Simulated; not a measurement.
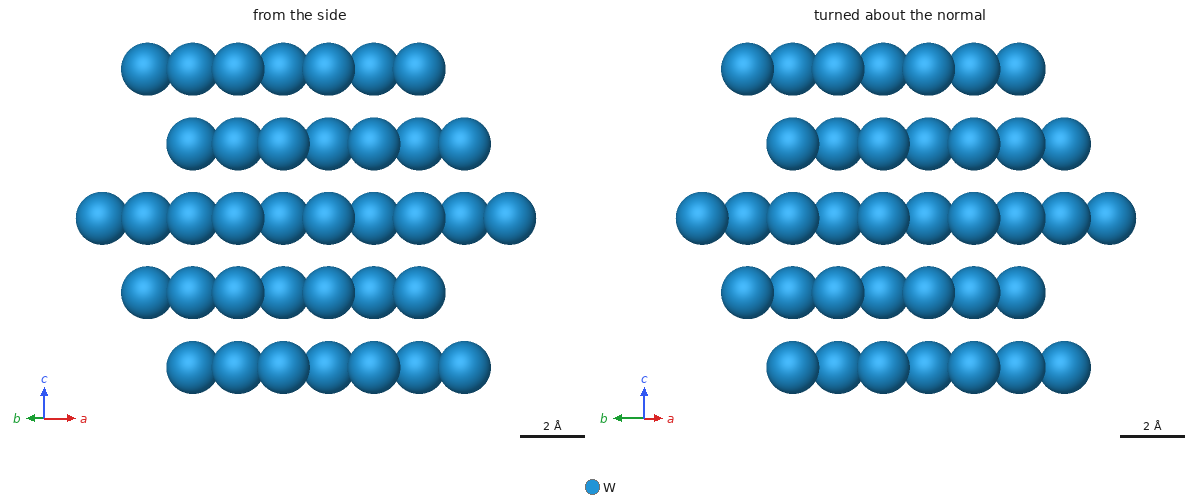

A spheres-only picture of a periodic slab, seen from the side and turned about the normal. The surface normal points up in side views; the vacuum is left out. 3×3 cells are drawn in the plane, with atoms at the edges repeated.

The cell holds 5 W. The slab was cut from bulk W (Fm-3m).

> Read the thickness off the scale bar.

About 9 Å from the lowest to the highest atom.

> Go down through the slab and list the planes.

Five planes: W / W / W / W / W.

> What is the orientation of the surface?

(1 1 1).

Electronic-structure method: DFT PBE, scalar-relativistic, plane waves, PAW. Parameters: plane-wave cutoff 420 eV, a 12×12×1 sampling of the Brillouin zone, Gaussian smearing of 0.1 eV, no spin polarisation.

> How large is the work function at the top and at the bottom?

5.04 eV on both faces.

Provenance: a structure based on an entry of the Crystallography Open Database, from which, or from its relaxed cell, a slab was cut. The atoms were relaxed in a fixed cell with DFT PBE, scalar-relativistic, plane waves, PAW.

Timing: the PBE relaxation behind this (5 atoms in its input) took 2.3 min of wall time on one thread of Intel Xeon at 2.5 GHz (Skylake/Cascade Lake), with a peak memory of 0.44 GiB. The host was shared, and the program was a development build.
